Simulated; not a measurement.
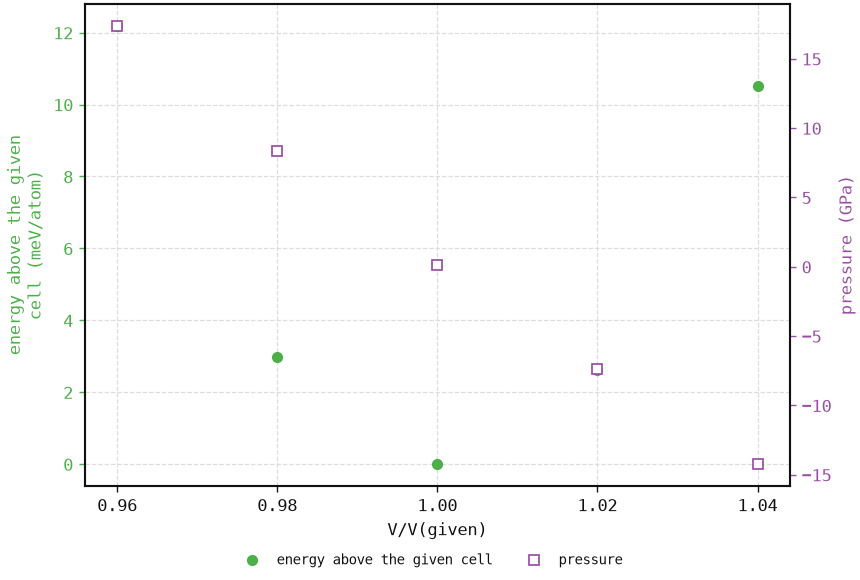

Calculation: plane-wave density functional theory, PAW datasets, Gaussian smearing 0.05 eV: equation of state, the given zero-pressure cell scaled in volume with shape and atoms relaxed (as far as symmetry leaves them free). Level: PBEsol with D3(BJ), no spin polarisation. The state reached is without moments.

```json
{"setting": "exact exchange fraction", "value": "0"}
{"setting": "fraction rule", "value": "fixed"}
{"setting": "exchange screening", "value": "0 1/Å"}
{"setting": "wave cutoff", "value": "420 eV"}
{"setting": "k mesh", "value": "12×12×12"}
```

Cell as given: a = 2.541 Å, b = 2.541 Å, c = 2.541 Å, α = 60.00°, β = 60.00°, γ = 60.00°; 2 atoms.

Energy above the given cell and pressure against V/V(given) for BN, space group F-43m (No. 216).

V(given) is 5.80 Å³/atom.

The energy above the given cell is 12.18 meV/atom at V/V(given) 0.96 and 10.53 meV/atom at 1.04; the lowest computed point is at V/V(given) 1.00 (0.00 meV/atom), and no other minimum shows. The pressure falls from 17.35 GPa at V/V(given) 0.96 to −14.24 GPa at 1.04, and changes sign near 1.00. The bulk modulus is 392 GPa. The bulk modulus pressure slope is 3.04. The gap on the k mesh is 4.31 eV.

One of the inputs:
```
crystal:
  lattice:
    - [0.0, 1.7964086869, 1.7964086869]
    - [1.7964086869, 0.0, 1.7964086869]
    - [1.7964086869, 1.7964086869, 0.0]
  atoms:
    - { symbol: B, position: [0.0, 0.0, 0.0] }
    - { symbol: "N", position: [0.75, 0.75, 0.75] }
basis:
  ecutwfc: 420
  ecutrho_ratio: 4
kpoints:
  mp_grid: { grid: [12, 12, 12] }
hamiltonian:
  xc: pbesol
  dispersion: d3bj
scf:
  occupations: { method: gaussian, width: 0.05 }
output:
  forces: true
  stress: true
  eigenvalues: true
```

Command:
```bash
dft run input.yaml --threads 4 --pin off --max-ram 8192MiB --backend cpu --events-out ev --progress --plain --runs-dir out
```

Run times: 5 of the runs behind this (inputs of 2 atoms) needed 0.39 to 0.4 s of wall time each (median 0.39 s), on 4 threads of Arm Neoverse V1. The hosts were shared, so the times are rough. The program was a development build.
